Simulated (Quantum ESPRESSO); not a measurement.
# Energy of Fe along an even scaling of the cell

System: Fe (P6₃/mmc, 2 atoms in the cell).
Method: Kohn-Sham DFT of a periodic cell, r2SCAN, SG15 PBE 1.2, spin-polarised (Quantum ESPRESSO 7.5).

The 7 runs differ only in the geometry, by an even scaling of the cell at fixed fractional positions. The structure derives from a Materials Project entry.

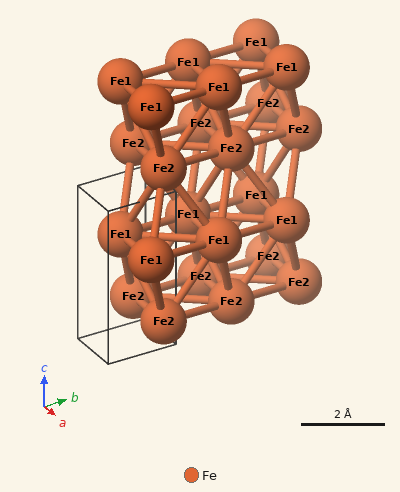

Figure 1. The structure of run 4 (ball-and-stick view of the cell of the calculation, repeated 2 × 3 × 2, seen slightly off an axis; atoms are numbered from 1 in the order of the input). An atom can appear more than once, as a periodic image.

**Input of run 4**
```
&CONTROL
  calculation = 'scf'
  prefix = 'pwscf'
  outdir = './tmp'
  pseudo_dir = './pseudo'
  disk_io = 'nowf'
/
&SYSTEM
  ibrav = 0
  nat = 2
  ntyp = 1
  ecutwfc = 70
  nbnd = 27
  input_dft = 'r2scan'
  occupations = 'smearing'
  smearing = 'fd'
  degauss = 0.00367493
  nspin = 2
  starting_magnetization(1) = 0.1875
  nosym = .true.
  nr1 = 36
  nr2 = 36
  nr3 = 48
/
&ELECTRONS
  conv_thr = 1d-08
  electron_maxstep = 120
  mixing_beta = 0.3
/
ATOMIC_SPECIES
Fe    55.8450 Fe_ONCV_PBE-1.2.upf
CELL_PARAMETERS angstrom
   2.4341575853    0.0000000000    0.0000000000
  -1.2170787927    2.1080423057    0.0000000000
   0.0000000000    0.0000000000    3.8419344700
ATOMIC_POSITIONS crystal
Fe     0.6666666667    0.3333333333    0.7500000000
Fe     0.3333333333    0.6666666667    0.2500000000
K_POINTS automatic
6 6 4 0 0 0
```

Command:
```bash
OMP_NUM_THREADS=1 mpirun -n 2 pw.x -nk 2 -in pw.in > pw.out
```

Lattice vectors (Å) and fractional positions of run 4:
```
   2.434158    0.000000    0.000000
  -1.217079    2.108042    0.000000
   0.000000    0.000000    3.841934
Fe  0.666667  0.333333  0.750000
Fe  0.333333  0.666667  0.250000
```

Run 5 differs from it as follows:
```diff
-   2.4341575853    0.0000000000    0.0000000000
-  -1.2170787927    2.1080423057    0.0000000000
-   0.0000000000    0.0000000000    3.8419344700
+   2.4502783040    0.0000000000    0.0000000000
+  -1.2251391521    2.1220032576    0.0000000000
+   0.0000000000    0.0000000000    3.8673784861
```

**Results, with one run withheld**

```tsv
run	volume per atom (Å³)	free energy per atom, from the lowest run given (meV)
1	9.266	446.73
2	9.463	347.58
3	9.660	259.05
4	9.857	180.34
5	10.054	?
6	10.251	50.81
7	10.448	0.00
```

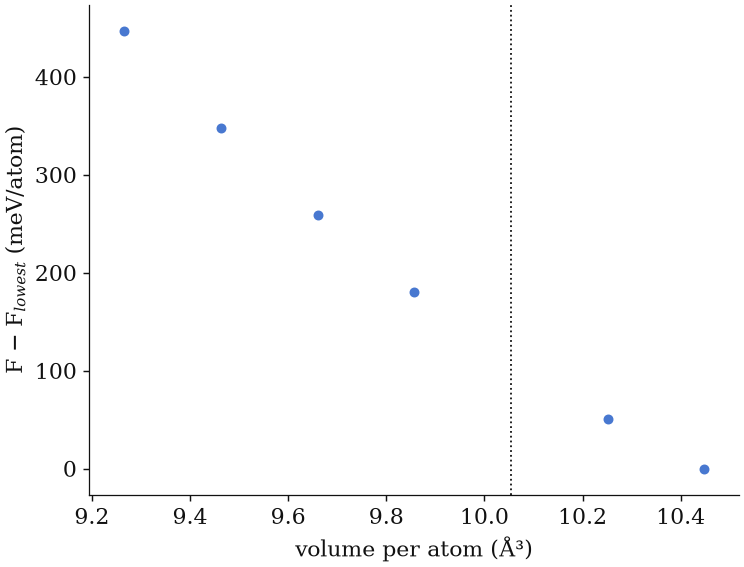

Figure 2. Free energy per atom of the runs given; the dotted line marks run 5.

Estimate the energy of run 5 from the others.

A cubic polynomial in V^(−2/3) (the Birch–Murnaghan form), fitted to the 6 runs given, misses them by at most 0.16 meV per atom. With x = V^(−2/3) − 0.21822 Å⁻², it reads F = 198.2 + 26112 x + 4.1698e+05 x² − 3.5581e+06 x³ (meV per atom). At run 5 it gives 110.95 meV per atom, and the run itself gives 110.79. The fit has no minimum inside this range.

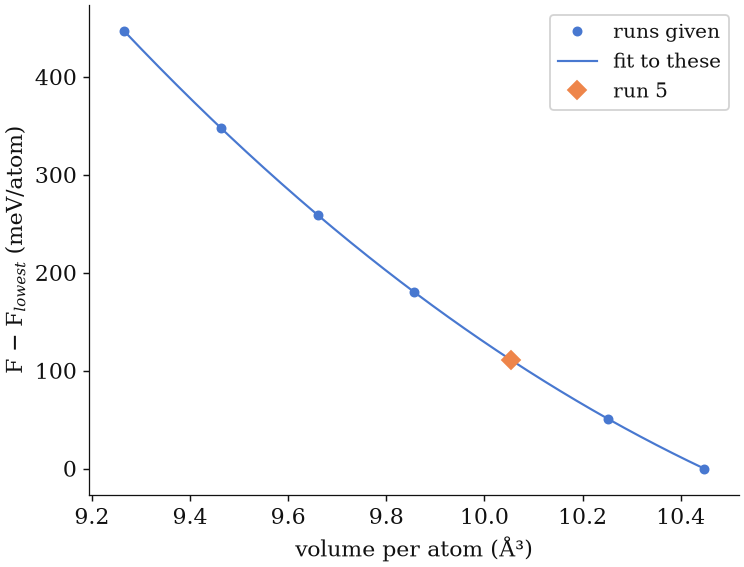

Figure 3. The fit and the withheld run.

**Some lines of the output (run 5)**
```
[...]
     total energy              =    -473.36341246 Ry
     total energy              =    -473.37116924 Ry
     total energy              =    -473.37204138 Ry
     total energy              =    -473.37310455 Ry
     total energy              =    -473.37314342 Ry
     total energy              =    -473.37315886 Ry
     total energy              =    -473.37316240 Ry
     total energy              =    -473.37316304 Ry
     total energy              =    -473.37316310 Ry
     total energy              =    -473.37316331 Ry
     total energy              =    -473.37316333 Ry
     the Fermi energy is    22.5860 ev
!    total energy              =    -473.37316333 Ry
     The total energy is F=E-TS. E is the sum of the following terms:
```

Notes: Further notes kept with the run: potentials made for another functional. Points of doubt noted for this run: coarse mesh; potentials made for another functional. The k-point mesh may be coarse for a cell of this size, so the results may not be converged.

Time and hardware: 7 timed runs behind this (r2SCAN single point; inputs of 2 atoms) took 4.9 to 5.2 min of wall time each (median 5 min), on 2 MPI ranks of Arm Neoverse V2. The hosts were shared, so the times are rough.
